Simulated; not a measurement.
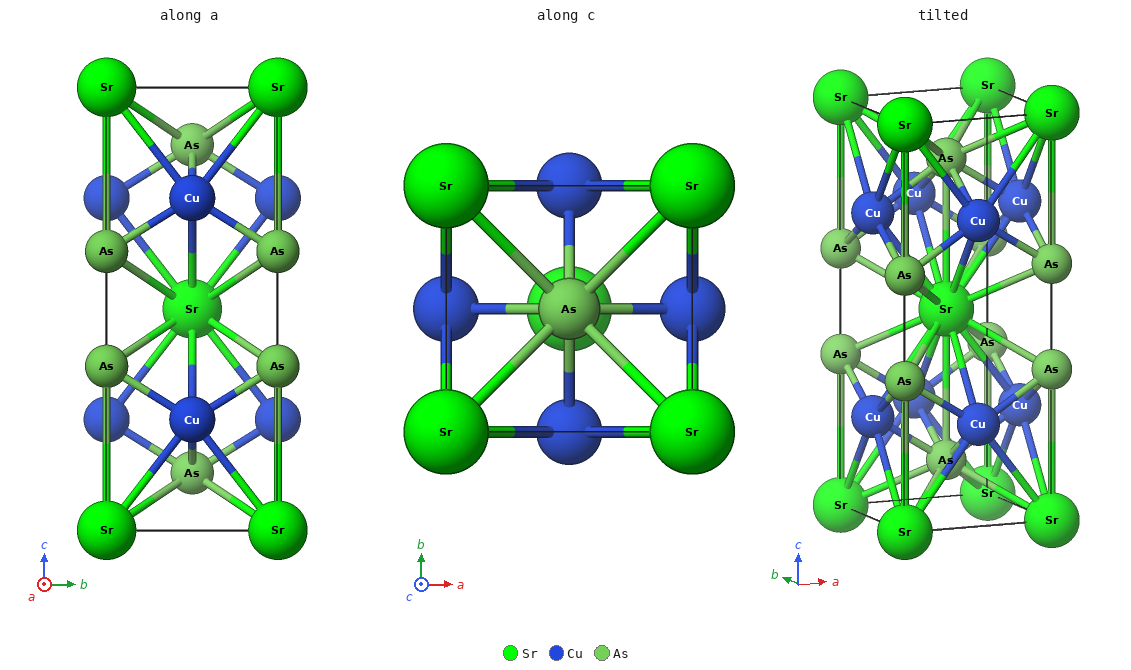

Ball-and-stick representation of a periodic structure, projected along the a axis, along the c axis and slightly off an axis. The conventional unit cell is drawn as a box.

The structure is one of SrCu$_{2}$As$_{2}$. It belongs to space group I4/mmm (No. 139) and has a body-centred tetragonal lattice. In terms of structure types, this is ThCr₂Si₂ type. Cell content 2 Sr, 4 Cu, 4 As; Z = 2. Each Sr atom is coordinated by ten As and eight Cu. With all bonds counted the structure is a three-dimensional framework. Leaving out the bonds to Sr, what remains is CuAs layers parallel to (001).

The structure was taken from a structure listed in the Materials Project. Earlier steps of the study may have refined or changed the cell and positions. It went into a calculation with the program.

Cost: the PBE single point behind this (5 atoms in its input) took 17 s of wall time on one thread (processor not recorded). The program was a development build.
